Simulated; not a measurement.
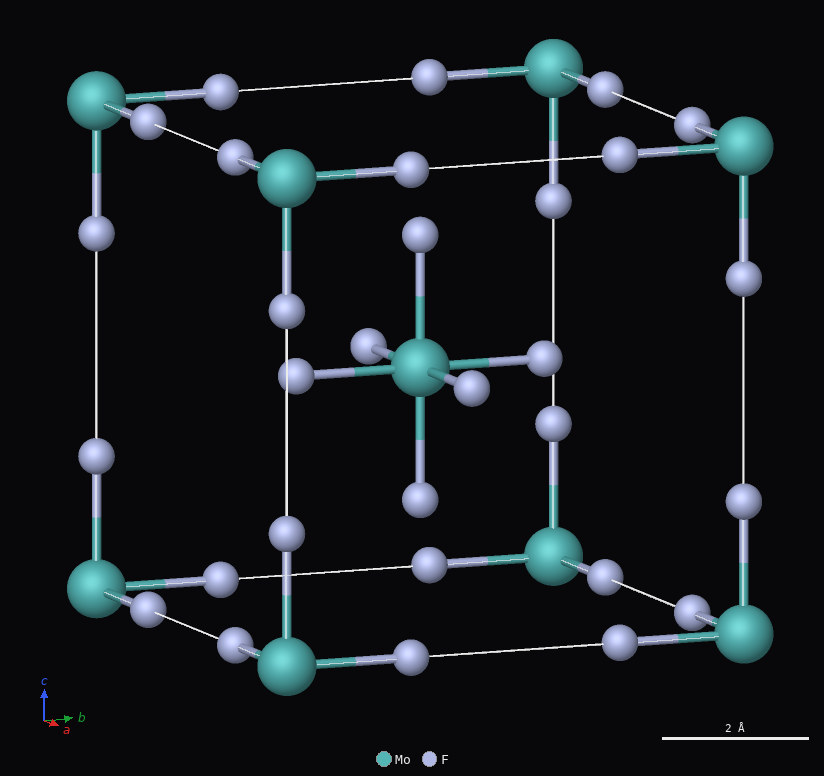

Shown here is a ball-and-stick view of the crystal, taken slightly off an axis. The frame is the conventional unit cell; atoms at its boundary are shown with their periodic copies. Cell: a = 6.79 Å, b = 6.79 Å, c = 6.79 Å, α = 90.00°, β = 90.00°, γ = 90.00°.

Source of the structure: a structure listed in the Materials Project. Earlier steps of the study may have refined or changed the cell and positions. An electronic-structure calculation with the program was run on it.

In words:

Answer. Chemical formula MoF$_{6}$. It is body-centred cubic, space group Im-3m (No. 229). The cell has 14 atoms, namely 2 Mo, 12 F. The neighbours of Mo are six F in an octahedral arrangement at about 1.8 Å. About every F there is one Mo at about 1.8 Å. The bonds build separate MoF6 groups.

Computational set-up: DFT PBE, scalar-relativistic, plane waves, PAW, 420 eV cutoff, k-points about 0.22 Å⁻¹ apart, Gaussian smearing of 0.02 eV, no spin polarisation.

Is it conducting or gapped at this level?

Answer. An insulator at this level, with a gap of 4.26 eV, indirect.

What are the atomic charges by Bader's partition?

Answer. Mo +3.10 e; F -0.52 e.

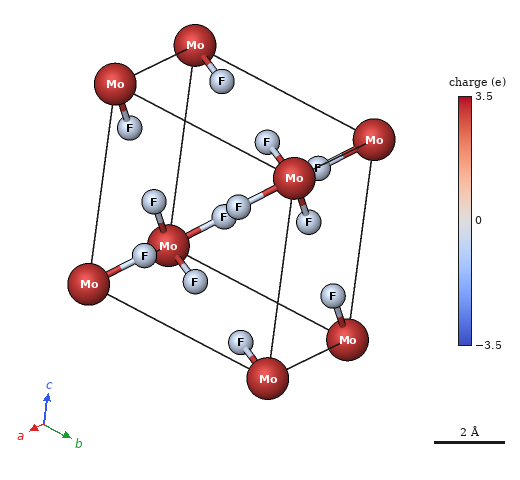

The atoms coloured by those charges. The run's cell of 7 atoms is drawn, so axes and origin can differ from the first picture.

Can this geometry be taken as optimised?

Answer. Yes. All forces vanish to within 0.01 eV/Å. The pressure is 0.0 GPa, close to zero.

Time and hardware: the PBE single point behind this (7 atoms in its input) took 74 s of wall time on one thread of Intel Xeon at 2.7 GHz, with a peak memory of 0.59 GiB. Launch command: `dft run input.yaml --threads 1 --pin off --max-ram 2560MiB --backend cpu --events-out ev --progress --plain --runs-dir out`. The host was shared with other jobs. The program was a development build.
